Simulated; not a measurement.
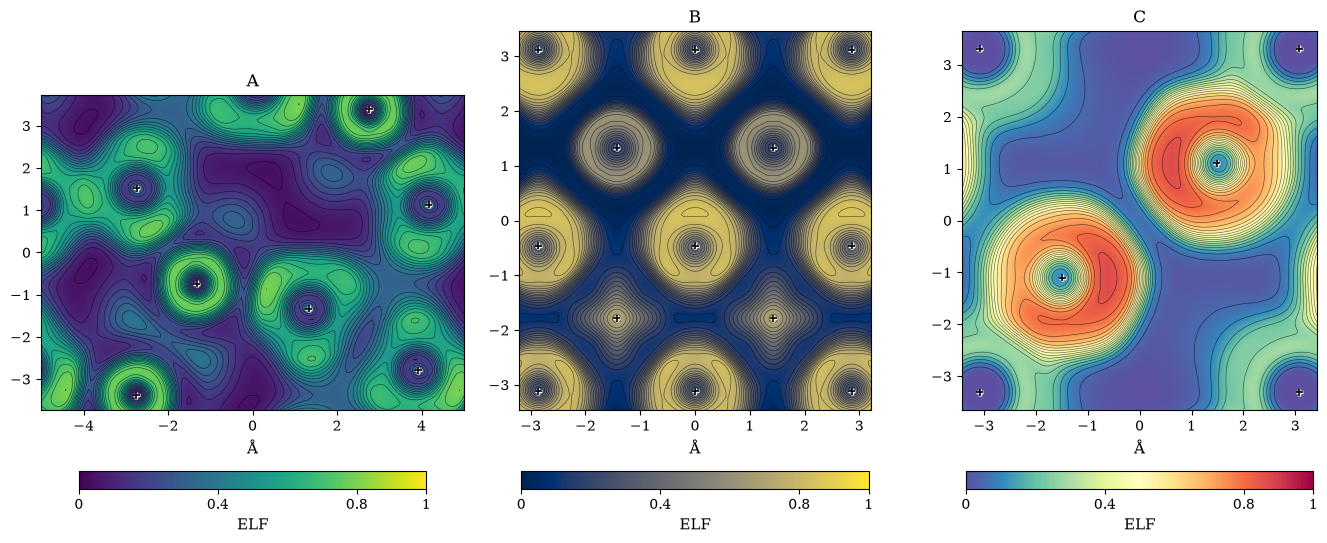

The electron localisation function of 3 systems, each on a plane through atoms (crosses mark nuclei in the plane).

Theory: DFT PBEsol, scalar-relativistic, plane waves, PAW.

System 1: SnSe₂, the (110) plane of the conventional cell. Space group P-3m1; a structure from a database of computed crystals, not necessarily the ambient phase.

```
CELL_PARAMETERS angstrom
3.81745 0.00000 0.00000
-1.90872 3.30601 0.00000
0.00000 0.00000 6.15468
ATOMIC_POSITIONS crystal
Sn 0.00000 0.00000 0.00000
Se 0.66667 0.33333 0.74217
Se 0.33333 0.66667 0.25783
```

System 2: NbAs₂, the (010) plane of the conventional cell. Space group C2/m.

System 3: NaNiO₂, the (101̄) plane of the conventional cell. Space group C2/m; not relaxed (largest force 1.2 eV/Å); computed pressure about −7 GPa in this cell; spin-polarised.

> Which map belongs to which system?

Panel A is system 2, NbAs₂: the plane holds Nb and As. Nb–As (2.66 Å): the ELF is about 0.50 at the midpoint. Panel B is system 3, NaNiO₂: the plane holds Na, Ni and O. Ni–O (1.95 Å): the ELF peaks at about 0.80 in the valence shell of O, 0.6 Å from its nucleus, and is about 0.25 at the midpoint: no localised pair shows between them. Panel C is system 1, SnSe₂: the plane holds Sn and Se. Sn–Se (2.72 Å): the ELF is about 0.60 at the midpoint.

Wall times: PBEsol cell relaxation (3 atoms), 85 s; PBEsol single point (2 runs, 4 to 6 atoms), 3 to 4 min each. They ran on one thread of various Arm Neoverse and Intel Xeon processors. The times give a sense of scale, and aren't a controlled comparison. The hosts were shared with other jobs. The program was a development build.
